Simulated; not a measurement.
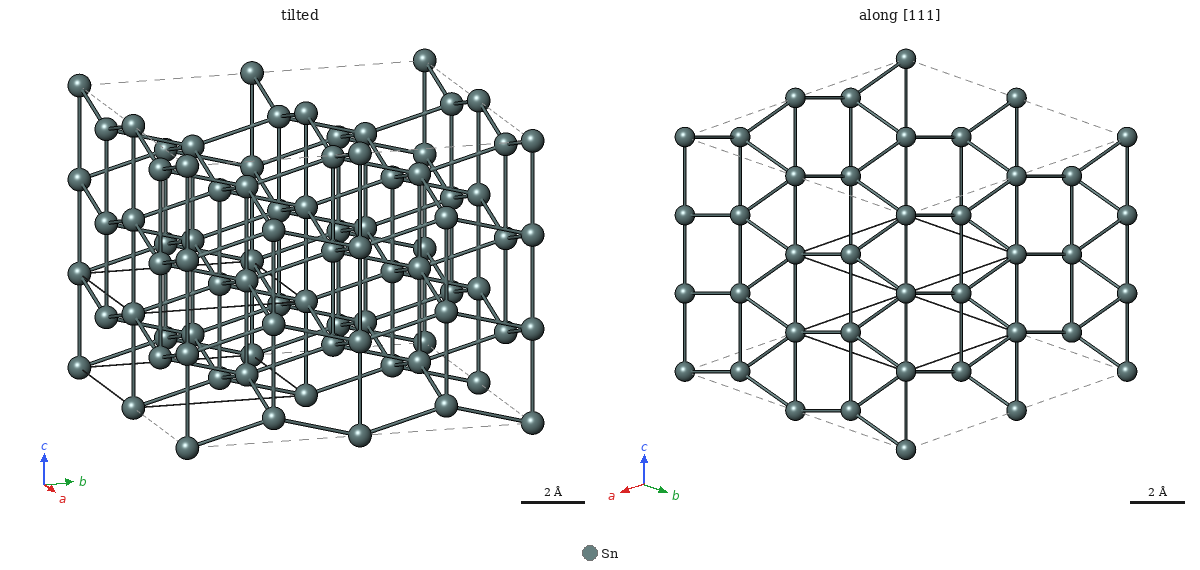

View slightly off an axis and along [111], drawn as a ball-and-stick model. The structure is repeated 2×2×3 times; solid lines mark one conventional unit cell. Cell: a = 5.832 Å, b = 5.832 Å, c = 3.118 Å, α = 90.00°, β = 90.00°, γ = 90.00°.

The element is tin. The atoms follow space group I4_1/amd (No. 141); the Bravais lattice is body-centred tetragonal. The arrangement is known as β-tin type. The cell holds four atoms. About every Sn there are six Sn at about 3.0 to 3.1 Å. The bonds build a three-dimensional framework.

Starting structure: a structure as deposited in the Crystallography Open Database. The cell was then strained or its atoms displaced on purpose. It went into a calculation with the program.

The run behind this (2 atoms in its input) took 16 s of wall time on one thread of Arm Neoverse V1, with a peak memory of 0.5 GiB. The host was shared, so the time is rough. The program was a development build.
